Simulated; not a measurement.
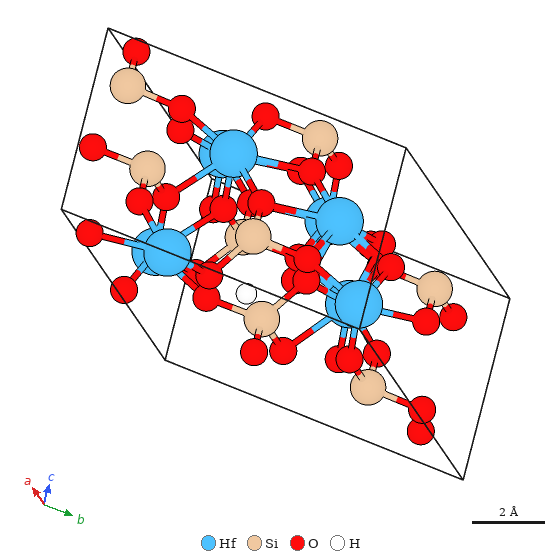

Drawn in the ball-and-stick manner and seen from a general direction. One supercell is framed, with atoms on its boundary repeated. The host is HfSiO4, in a cell of 48 sites, and the cell is neutral.

> Name the defect and give its surroundings.

An interstitial hydrogen atom. It has no bonds drawn to it. Some metal-metal contacts may not be counted.

The calculation used an electronic-structure code, DFT PBE, scalar-relativistic, plane waves, PAW, with E_cut = 420 eV, k-mesh 2×2×2, Gaussian smearing of 0.01 eV, collinear spins.

> Does a spin moment come with the defect?

Yes, a net moment of 1.0 μB per cell in this solution.

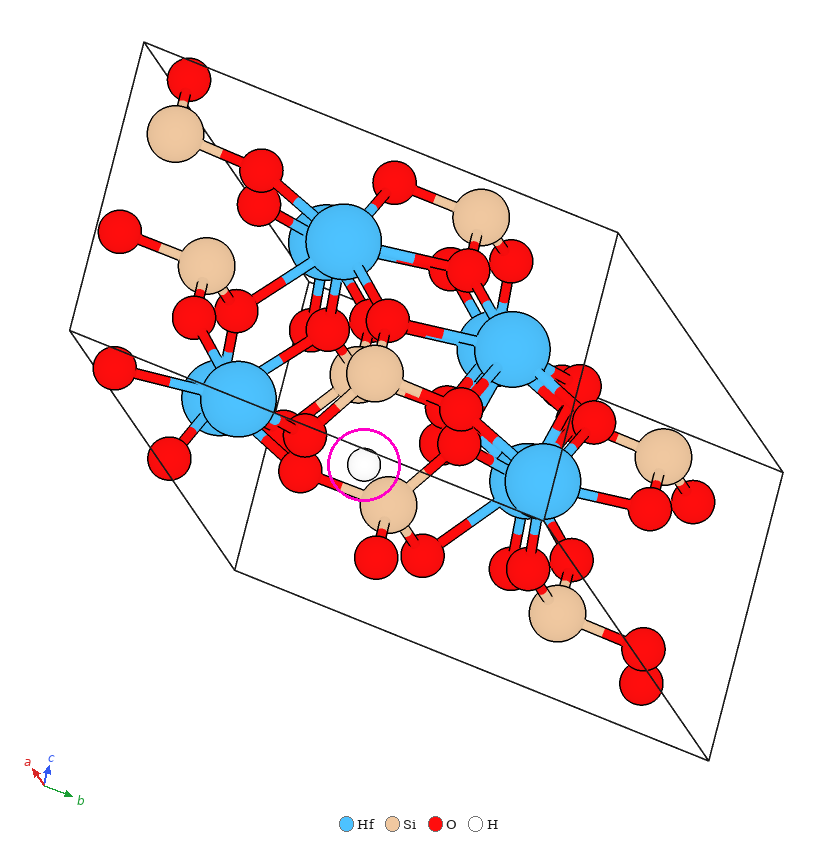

The same cell with a ring at the defect's site.

The atoms were relaxed in the host's cell with DFT PBE, scalar-relativistic, plane waves, PAW.

The PBE relaxation behind this (49 atoms in its input) needed 5.7 min (wall time) on 4 threads of Intel Xeon Platinum 8375C (Ice Lake), with a peak memory of 3.1 GiB. The machine was shared, so the time is rough. The program was a development build.
